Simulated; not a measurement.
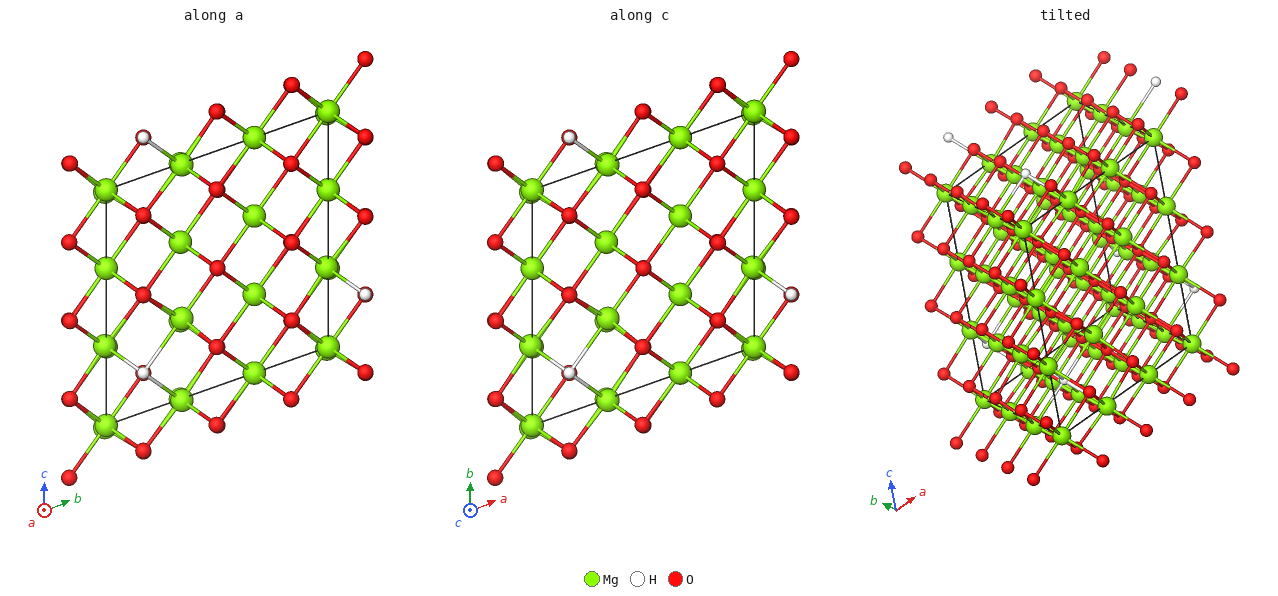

Ball-and-stick representation of a periodic structure, projected along the a axis, along the c axis and slightly off an axis. The simulation cell is drawn as a box. Some neighbours outside the box are added.

The composition is Mg₂₇HO₂₆.

What is the coordination of H?

Answer. Six Mg in an octahedral arrangement.

What does the coordination shell of O look like?

Answer. Six Mg in an octahedral arrangement.

How far does the bonding extend?

Answer. The bonds build a three-dimensional framework.

Provenance: a structure as deposited in the Crystallography Open Database, repeated into a supercell with a point defect put in. The atoms were relaxed in a fixed cell with the program, DFT, PBE, plane-wave PAW, scalar-relativistic.

At this level of theory the cell isn't at rest (compressed, at 6 GPa), so its distances can differ from those at equilibrium, the more so the softer the solid.

Timing: the run behind this (54 atoms in its input) took 3.1 min of wall time on one thread of Arm Neoverse V2. Launch command: `dft run input.yaml --threads 1 --pin off --max-ram 3072MiB --backend cpu --events-out ev --progress --plain --runs-dir out`. The host was shared, and the program was a development build.
